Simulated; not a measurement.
System: SrCo₂As₂.

Input

```
crystal:
  lattice:
    - [-1.9773961078, 1.9773961078, 5.685943479]
    - [1.9773961078, -1.9773961078, 5.685943479]
    - [1.9773961078, 1.9773961078, -5.685943479]
  atoms:
    - { symbol: Sr, position: [0.0, 0.0, 0.0] }
    - { symbol: As, position: [0.64864529, 0.64864529, 0.0] }
    - { symbol: As, position: [0.35135471, 0.35135471, 0.0] }
    - { symbol: Co, position: [0.25, 0.75, 0.5], spin: 2.0 }
    - { symbol: Co, position: [0.75, 0.25, 0.5], spin: 2.0 }
hamiltonian:
  xc: pbe
  pseudopotentials: { kind: paw }
magnetization:
  spin_polarized: true
kpoints:
  mp_grid: { grid: [9, 9, 9] }
scf:
  occupations: { method: fermi_dirac, width: 0.05 }
output:
  forces: true
  stress: true
  eigenvalues: true
  write_density: true
  write_potential: true
  elf: true
  volumetric_format: npy
```

Command:

```sh
dft run input.yaml --threads 2 --pin off --max-ram 5120MiB --backend cpu --events-out ev --progress --plain --runs-dir out
```

Below, planes, directions and counts refer to the conventional cell (a = 3.95 Å, b = 3.95 Å, c = 11.37 Å, α = 90.00°, β = 90.00°, γ = 90.00°).

Space group I4/mmm; a cell that goes back to a database of computed crystals (as listed there, or changed since), not necessarily the ambient phase; not relaxed (largest force 0.8 eV/Å); computed pressure about 4 GPa in this cell; spin-polarised.

Theory: Kohn-Sham DFT of a periodic cell, PBE, built-in PAW.

Predict the valence pseudo-density, electron localisation function and spin density between the atoms.

Answer. Co–As (2.29 Å): ρ is about 0.57 e/Å³ halfway; the ELF is about 0.45 at the midpoint.
Sr–Co (3.46 Å): ρ is about 0.09 e/Å³ halfway; the ELF is about 0.10 at the midpoint (no shared electron pair shows on this line).
The largest spin moments sit on Co: +0.5 μB (×4) in one cell of 10 atoms: parallel moments (a ferromagnetic arrangement) in this solution. The cell of the calculation (5 atoms) carries 1.1 μB of net spin moment.

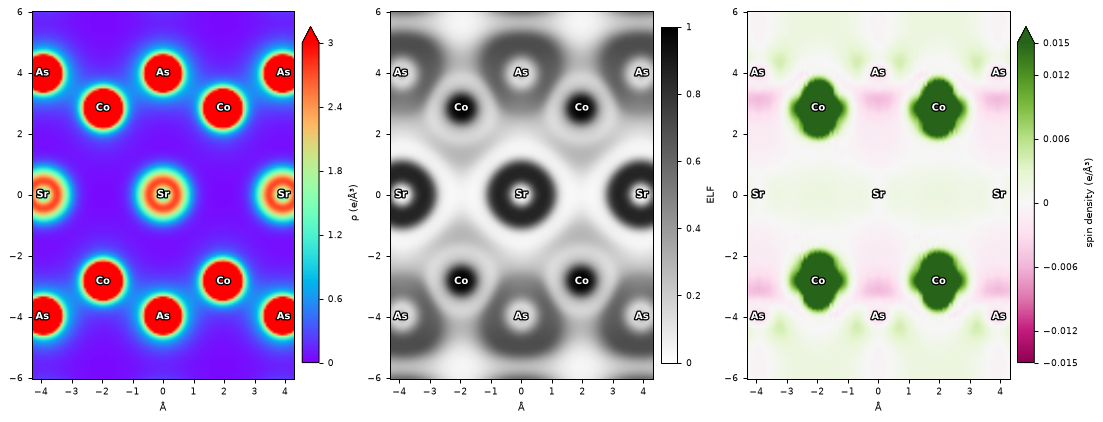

Computed valence pseudo-density, electron localisation function and spin density on the (100) plane of the conventional cell, in this order. 

In a PAW calculation such maps are meaningful between the atoms, not at the nuclei.

The PBE single point behind this (5 atoms in its input) needed 20 s of wall time on 2 threads of AMD EPYC 9B14 (Zen 4), with a peak memory of 0.82 GiB. The host was shared, and the program was a development build.
